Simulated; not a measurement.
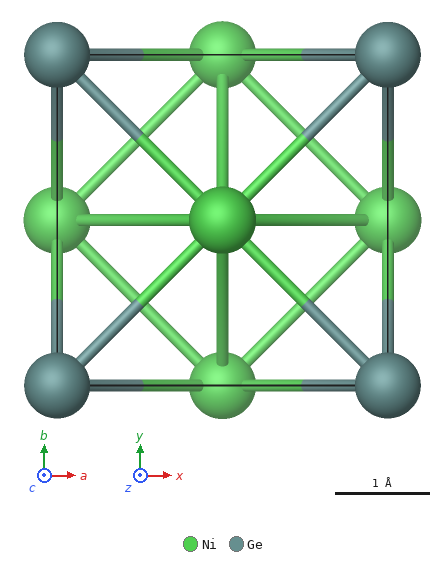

Energy scan for a crystal of Ni3Ge (Pm-3m), in which the cell is strained along x alone, with the atoms kept at their fractional coordinates. x, y and z are the Cartesian axes of the input. The picture shows the reference cell. Style: ball-and-stick. Shown: the cell of the calculation, along the c axis.

Method: DFT r2SCAN, scalar-relativistic, plane waves, PAW. Set-up: plane-wave cutoff 500 eV; k-point mesh 14 × 14 × 14; occupations gaussian; smearing width 0.15 eV; no spin polarisation. Energies (free energies at the smearing named) are counted from the relaxed crystal.

The input:
```yaml
crystal:
  lattice:
    - [3.5326168955, 0.0, 0.0]
    - [0.0, 3.5326168955, 0.0]
    - [0.0, 0.0, 3.5326168955]
  atoms:
    - { symbol: Ni, position: [0.5, 0.0, 0.5] }
    - { symbol: Ni, position: [0.0, 0.5, 0.5] }
    - { symbol: Ni, position: [0.5, 0.5, 0.0] }
    - { symbol: Ge, position: [0.0, 0.0, 0.0] }
basis:
  ecutwfc: 500
kpoints:
  mp_grid: { grid: [14, 14, 14] }
hamiltonian:
  xc: r2scan
scf:
  occupations: { method: gaussian, width: 0.15 }
output:
  forces: true
  stress: true
  eigenvalues: true
  write_density: true
  write_potential: true
  elf: true
  volumetric_format: npy
```

Launched with:
```bash
dft run input.yaml --threads 1 --pin off --max-ram 2560MiB --backend cpu --events-out ev --progress --plain --runs-dir out
```

### What energies does the calculation give (the strain: −0.040, −0.020, 0.000, 0.010, 0.030)?

```
strain  ΔE (meV/atom)
−0.040           18.6
−0.020            4.5
 0.000            0.0
 0.010            1.0
 0.030            9.2
```

The lowest computed point lies at the strain 0.00 (0.0 meV/atom). The curvature at zero strain, (1/V) d²E/dε², is about 310 GPa; it is C₁₁ with clamped ions. The distortion takes the space group from Pm-3m to P4/mmm. At the strain −0.04 the cell of the drawing goes a 3.533 → 3.391 Å.

The computed profile:

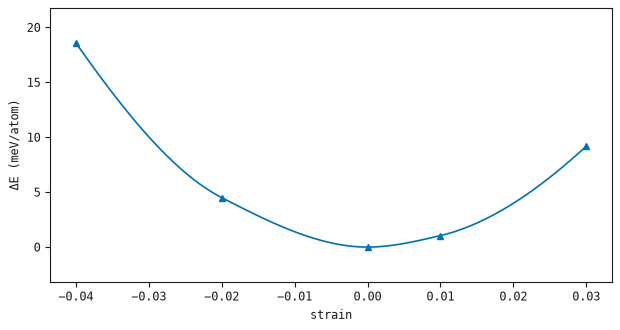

Time and hardware: 5 of the runs behind this (r2SCAN single point; inputs of 4 atoms) needed 72 s to 3.1 min of wall time each (median 2.4 min), on one thread of Intel Xeon at 2.5 GHz (Skylake/Cascade Lake). The hosts were shared, so the times are rough. The program was a development build.
